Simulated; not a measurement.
# Calculations on AlAs and related structures

## 1. Relaxation

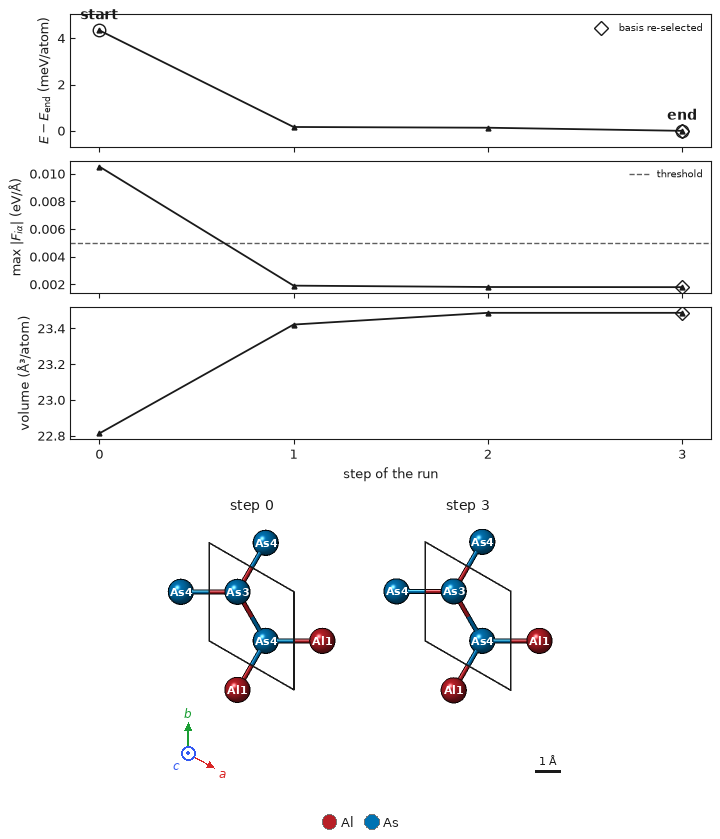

First and last geometry of a relaxation of a crystal of AlAs (set up in P6_3mc), with the history of the run. A ball-and-stick model of the cell of the calculation, seen along the c axis.

These are results of DFT PBE, scalar-relativistic, plane waves, PAW, not measurements. (plane-wave cutoff 420 eV; k-point mesh 12 × 12 × 4; occupations gaussian; smearing width 0.02 eV; no spin polarisation; cell and atoms relaxed; force threshold 0.005 eV/Å; at most 80 steps)

> Read the history and describe the run.

It converged. Over 2 accepted moves (3 points after the start) the energy falls by 4.3 meV per atom. The largest force component goes from 0.011 to 0.0018 eV/Å. Pressure: 2.10 GPa at the start and 0.02 GPa at the end. At 1 point the geometry stayed and the basis and grid were re-selected for the new cell (energy shift of 0.1 meV per atom at most each time). No atom moves by more than 0.005 Å relative to the cell. The drawn cell changes as follows: a = b 4.002 → 4.042 Å (+1.0 %), c 6.578 → 6.641 Å (+1.0 %); the volume changes by +3.0 %. Among the contacts that change: Al–As 2.454 → 2.478 Å, Al–As 2.464 → 2.488 Å. The space group stays P6_3mc (No. 186).

## 2. Relaxation

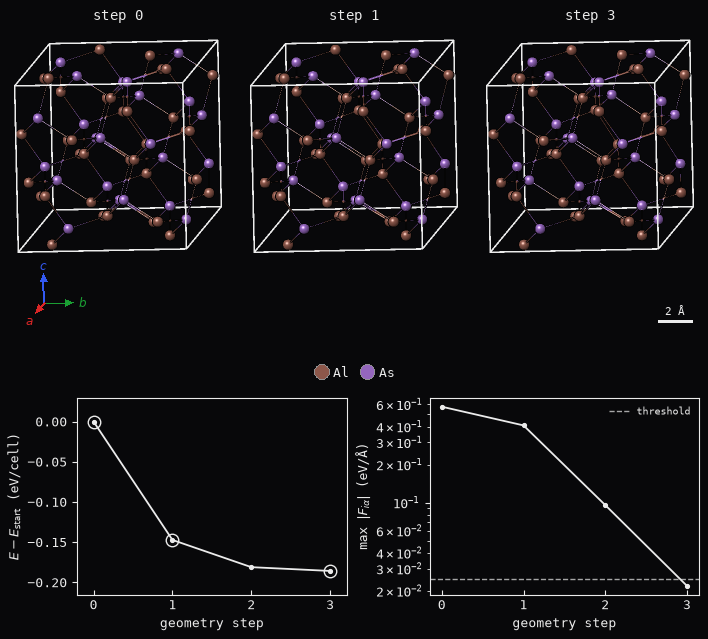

Frames of a relaxation of a defect cell of composition Al25As23, marked on the history of the run. The picture is a ball-and-stick view of the cell of the calculation, seen slightly off an axis.

Case: Al on a As site (b), charge +0, atoms relaxed at the host's cell.

Method: DFT PBE, scalar-relativistic, plane waves, PAW. (plane-wave cutoff 420 eV; k-point mesh 2 × 2 × 2; occupations gaussian; smearing width 0.01 eV; mesh shifted by (0.5, 0.5, 0.5); no spin polarisation; atoms relaxed in a fixed cell; force threshold 0.025 eV/Å; at most 45 steps)

Question: What happens along the run?

Answer: The largest moves, 0.12 Å, are those of Al atoms. Largest moves by element: Al 0.12 Å, As 0.08 Å. The cell stays as it was. Among the contacts that change: Al–Al 2.478 → 2.598 Å, Al–As 2.488 → 2.458 Å, Al–As 2.478 → 2.467 Å, Al–As 2.488 → 2.482 Å. Among the angles between lasting bonds that change: Al–Al–As 109.3° → 104.9°, Al–Al–Al 109.3° → 105.1°, Al–Al–Al 109.6° → 113.5°. The energy falls by 0.186 eV per cell of the calculation in 3 geometry steps. The largest force component goes from 0.58 to 0.022 eV/Å. Cost: 3.6 min on 4 threads of Arm Neoverse V1, on a shared host, peak memory 2.8 GiB. From step 0 to 1: Al atoms move most (0.09 Å), energy −0.147 eV per cell of the calculation. From step 1 to 3: an Al atom moves most (0.07 Å), energy −38.6 meV per cell of the calculation.

| step | E − E(0), meV/atom | largest force component, eV/Å |
| --- | --- | --- |
| 0 | 0.00 | 0.5759 |
| 1 | -3.07 | 0.4094 |
| 2 | -3.77 | 0.0957 |
| 3 | -3.87 | 0.0219 |

## 3. Defect

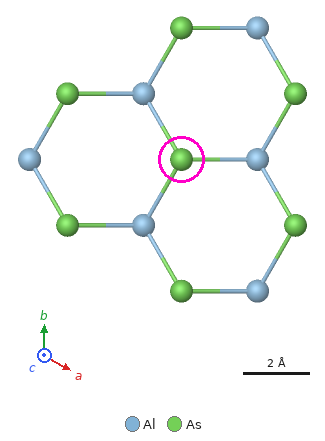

Perfect AlAs. Style: ball-and-stick. Shown: the atoms within 5.4 Å of one point, in a slice 4.2 Å thick across the line of sight, along the c axis.

Level of theory: DFT PBE, scalar-relativistic, plane waves, PAW. Set-up: plane-wave cutoff 420 eV; k-point mesh 2 × 2 × 2; occupations gaussian; smearing width 0.01 eV; mesh shifted by (0.5, 0.5, 0.5); no spin polarisation. The cell is small and the k-mesh coarse, so the numbers are rough. The axes drawn are those of the host's conventional cell.

An arsenic atom is replaced by aluminium at the ringed place, in charge state 0. The supercell has 48 sites, and the atoms are relaxed at the host's cell.

How do the neighbours respond?

In the host the As atom has 4 Al at 2.48 to 2.49 Å; the Al atom ends with 4 Al at 2.49 to 2.60 Å. Of the host's atoms, an aluminium atom moves furthest from its site, by 0.12 Å. The Al atom itself moves 0.10 Å from where it was put. Relaxing the atoms from the host's sites lowers the energy by 0.19 eV. At a tolerance of 0.02 Å the relaxed supercell has space group R3.

The relaxed defect, seen from the same direction:

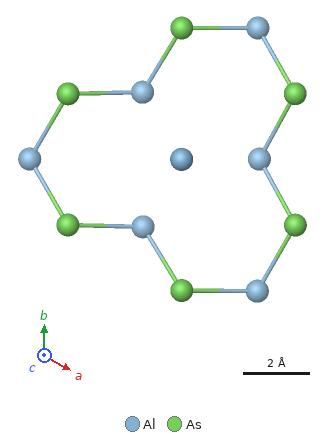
